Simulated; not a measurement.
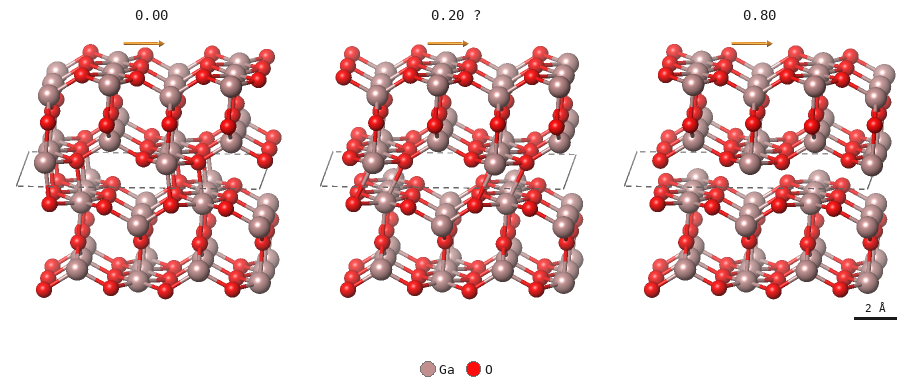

A scan of solid Ga2O3 (C2/m): the crystal above a cut along the (1 0 0) plane of the conventional cell (between a plane of Ga/O below and one of Ga/O above, 1.85 Å apart) is slid rigidly by fractions of an in-plane lattice vector 5.88 Å long (a generalised stacking fault). One cut stands in each cell, which starts 12.1 Å high; nothing is relaxed, and the dashed outline marks the cut, the arrow on top the direction of slip. A ball-and-stick model of the layers on both sides of the cut, seen from the side, nearly along the cut plane.

The calculation used an electronic-structure code, DFT PBE, scalar-relativistic, plane waves, PAW. (plane-wave cutoff 420 eV; k-point mesh 5 × 9 × 3; occupations gaussian; smearing width 0.05 eV; no spin polarisation). Energies (free energies at the smearing named) are counted from the relaxed crystal.

| slip (fraction of the lattice vector) | γ (mJ/m²) |
| --- | --- |
| 0.00 | 0 |
| 0.10 | 729 |
| 0.20 | ? |
| 0.30 | 2521 |
| 0.40 | 1549 |
| 0.50 | 747 |
| 0.60 | 1116 |
| 0.80 | 2025 |

**One row is withheld. What is its energy?**

A straight line between the two neighbours gives 1625 mJ/m². A cubic through the four nearest rows (0.00, 0.10, 0.30, 0.40) gives, with Lagrange weights, (−0.1667)(0) + (0.6667)(729) + (0.6667)(2521) + (−0.1667)(1549) = 1909 mJ/m². The calculation gives 2137 mJ/m², so the cubic is 228 mJ/m² too low and the straight line 512 mJ/m² too low, as the curve bends downwards here.

The whole profile:

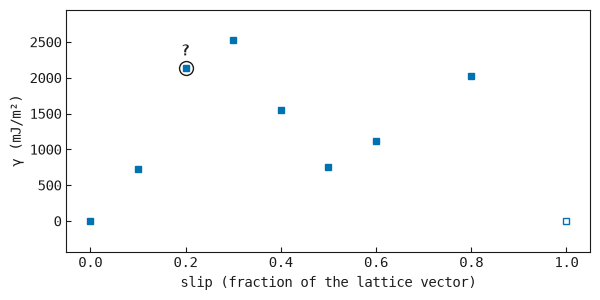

Cost: 8 of the runs behind this (PBE single point; inputs of 20 atoms) took 48 to 59 s of wall time each (median 53 s), on 2 threads of Intel Xeon at 2.5 GHz (Skylake/Cascade Lake). Launch command: `dft run input.yaml --threads 2 --pin off --max-ram 5120MiB --backend cpu --events-out ev --progress --plain --runs-dir out`. The hosts were shared, so the times are rough. The program was a development build.
